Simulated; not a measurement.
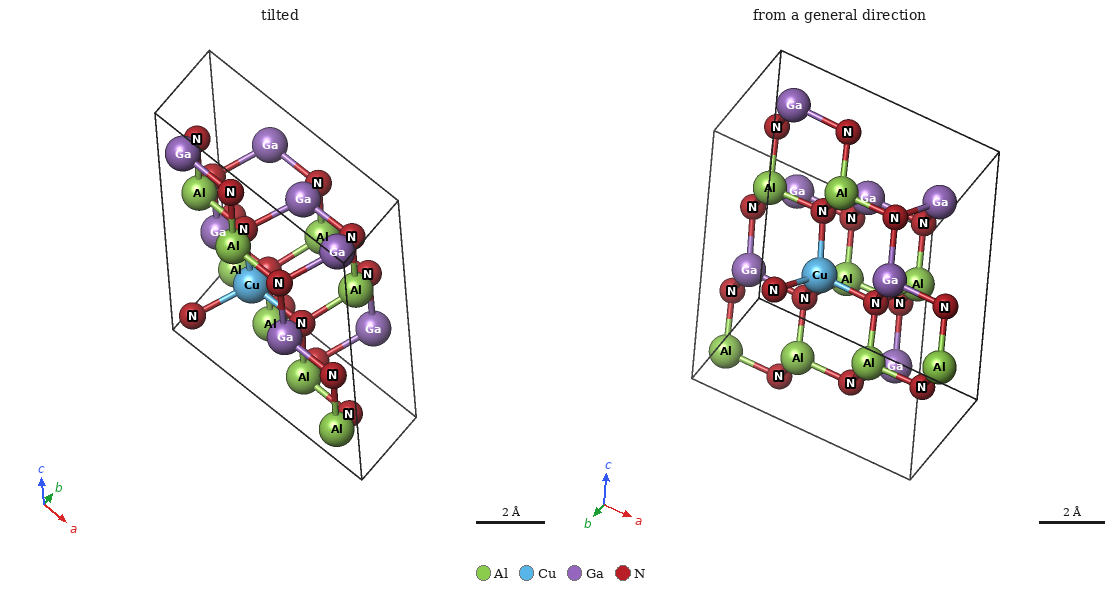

The image is a ball-and-stick drawing of a crystal, viewed slightly off an axis and from a general direction. The frame is the supercell; atoms at its boundary are shown with their periodic copies. The host is AlGaN₂, in a cell of 32 sites, and the cell is neutral.

> Which defect is modelled here, and what are its neighbours?

Copper on a gallium site (a substitutional impurity). It is bonded to four N in a tetrahedral arrangement at about 2.0 Å.

Level of theory and settings: DFT PBE, scalar-relativistic, plane waves, PAW, E_cut = 420 eV, k-point mesh 2×2×2, Gaussian smearing of 0.01 eV, collinear spins.

> Does the defect carry a magnetic moment?

Yes, a net moment of 2.0 μB per cell in this solution.

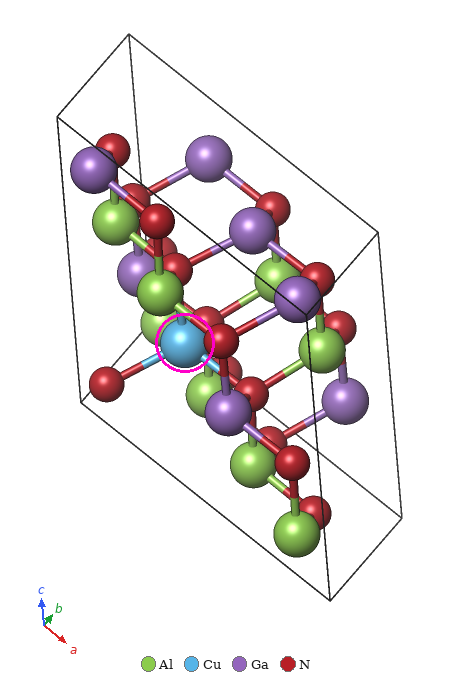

The same cell with a ring at the defect's site.

The atoms were relaxed in the host's cell with DFT PBE, scalar-relativistic, plane waves, PAW.

The PBE relaxation behind this (32 atoms in its input) needed 25 s of wall time on 4 threads of Intel Xeon 6975P-C (Granite Rapids), with a peak memory of 1.4 GiB. The machine was shared, and the program was a development build.
